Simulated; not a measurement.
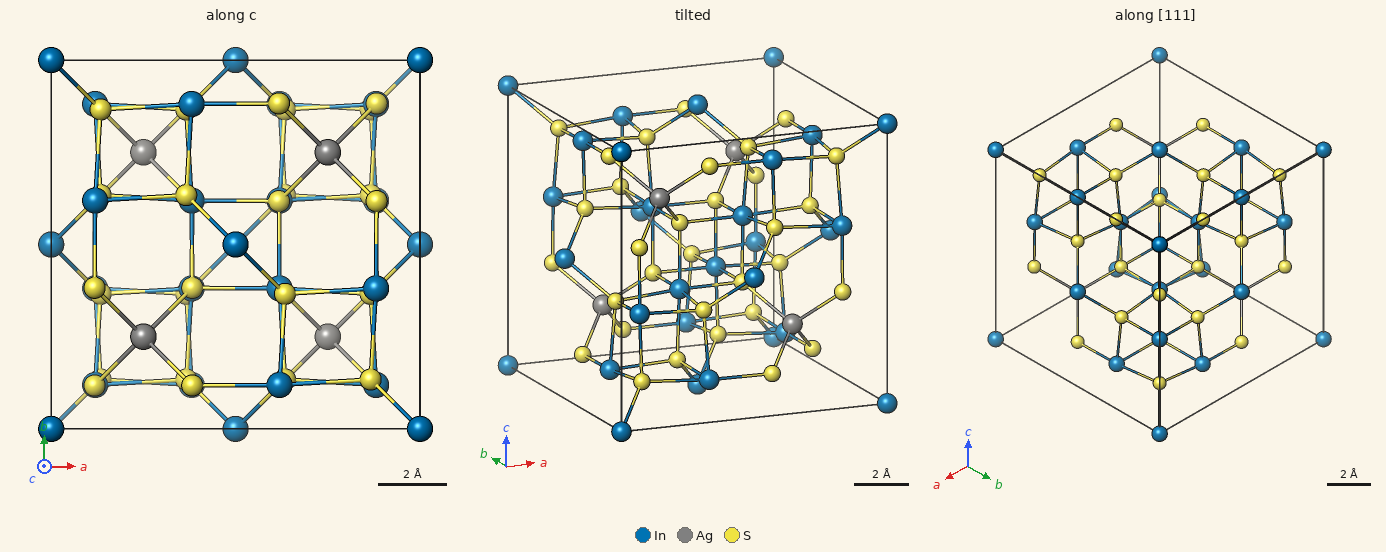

An orthographic ball-and-stick view of the structure, along the c axis, slightly off an axis and along [111]. The box is the conventional unit cell; atoms on or close to its faces, edges and corners are drawn wherever they repeat.

Sticks mark Ag–S up to 3.15 Å, In–S up to 3.21 Å (cut-off distances).

The composition is In5AgS8.

**How many neighbours does Ag have, and of what kind?**

Four S in a tetrahedral arrangement at about 2.5 Å.

**In how many dimensions do the bonds extend?**

The bonds build a three-dimensional framework.

The initial geometry was a structure listed in the Materials Project. Earlier steps of the study may have refined or changed the cell and positions. The program was used for an electronic-structure calculation on it.

The run behind this (14 atoms in its input) took 23 s of wall time on one NVIDIA H100 GPU, with 2 threads of AMD EPYC 7R13 (Zen 3). The host was shared with other jobs. The program was a development build.
